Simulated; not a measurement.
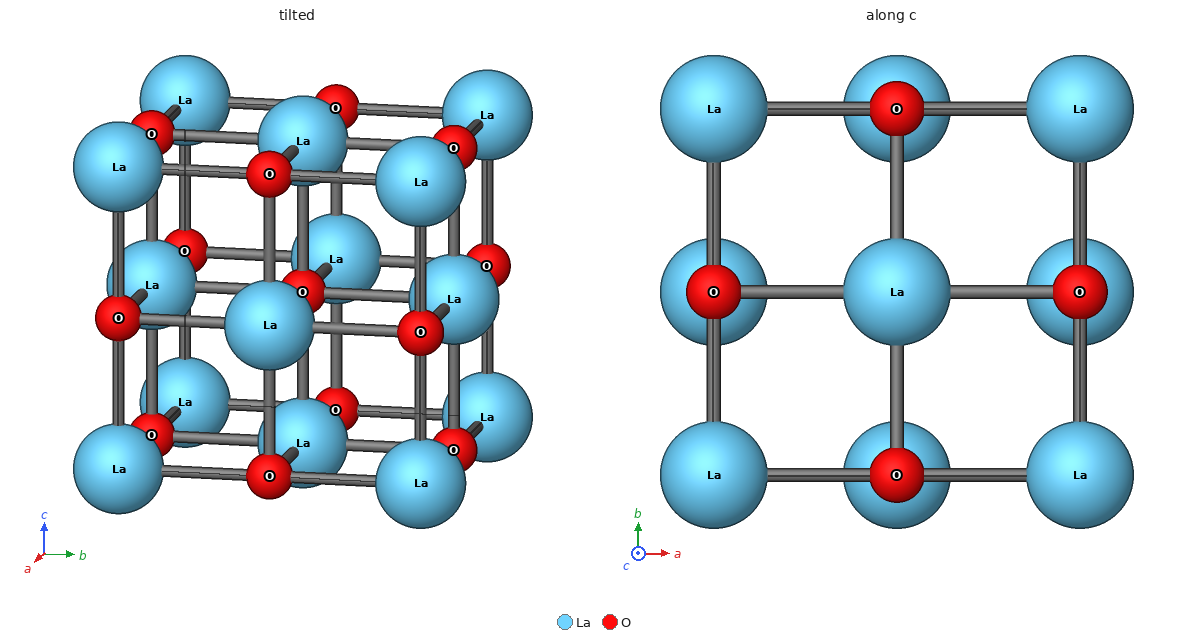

The figure gives a ball-and-stick picture of the atoms, viewed slightly off an axis and along the c axis. The lines enclose the conventional unit cell; boundary atoms appear with their images.

Cell dimensions are a = 5.14 Å, b = 5.14 Å, c = 5.14 Å, α = 90.00°, β = 90.00°, γ = 90.00°.

A stick is drawn for La–O up to 3.24 Å (cut-off distances).

### Formula?

LaO. The cell holds 4 La, 4 O, counting shared atoms by their share.

### Give the crystal system and centring.

Face-centred cubic.

### Give the coordination environment of O.

Six La in an octahedral arrangement at about 2.6 Å.

Origin of the cell: a structure listed in the Materials Project. Earlier steps of the study may have refined or changed the cell and positions. It went into a calculation with the program.

The PBE single point behind this (2 atoms in its input) took 0.75 s on one thread of Arm Neoverse V1, with a peak memory of 0.27 GiB. The host was shared, and the program was a development build.
